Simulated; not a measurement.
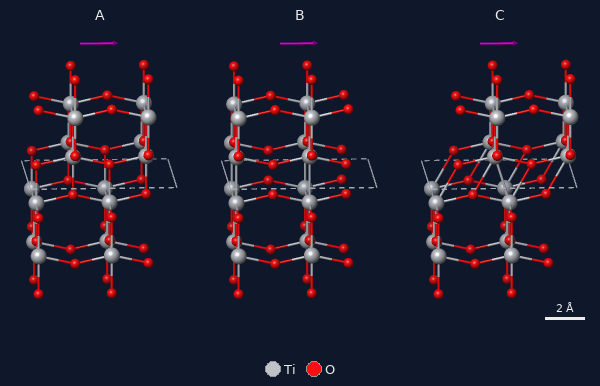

Solid TiO$_{2}$ (I4_1/amd): the crystal above a cut along the (0 0 1) plane of the conventional cell (between a plane of O below and one of O above, 1.58 Å apart) is slid rigidly by fractions of an in-plane lattice vector 3.80 Å long (a generalised stacking fault). One cut stands in each cell, which starts 9.7 Å high; nothing is relaxed, and the dashed outline marks the cut, the arrow on top the direction of slip. The picture is a ball-and-stick view of the layers on both sides of the cut, seen from the side, nearly along the cut plane.

Method: DFT PBE, scalar-relativistic, plane waves, PAW. Settings: plane-wave cutoff 420 eV; k-point mesh 7 × 7 × 3; occupations gaussian; smearing width 0.05 eV; no spin polarisation. Energies (free energies at the smearing named) are counted from the relaxed crystal.

Order these geometries by energy, lowest first.

Lowest first: A (the slip 0.00, 0 mJ/m²), C (the slip 0.30, 5215 mJ/m²), B (the slip 0.50, 8478 mJ/m²). Over the whole scan: the curve starts and ends at zero, since a full lattice vector restores the crystal. Its highest computed point is 8478 mJ/m² at slip 0.50, which the unstable stacking-fault energy of this rigid path equals or slightly exceeds. No local minimum shows among the points, so there is no metastable fault on this line. The path is symmetric about half-way. Relaxation across the fault would lower the values. The band gap on the mesh, 2.12 eV in the reference, closes at 0.40, 0.50.

Time and hardware: 6 of the runs behind this (PBE single point; inputs of 12 atoms) needed 4.7 to 20 s of wall time each (median 13 s), on 2 threads of Arm Neoverse V2. Launch command: `dft run input.yaml --threads 2 --pin off --max-ram 5120MiB --backend cpu --events-out ev --progress --plain --runs-dir out`. The hosts were shared, and the program was a development build.
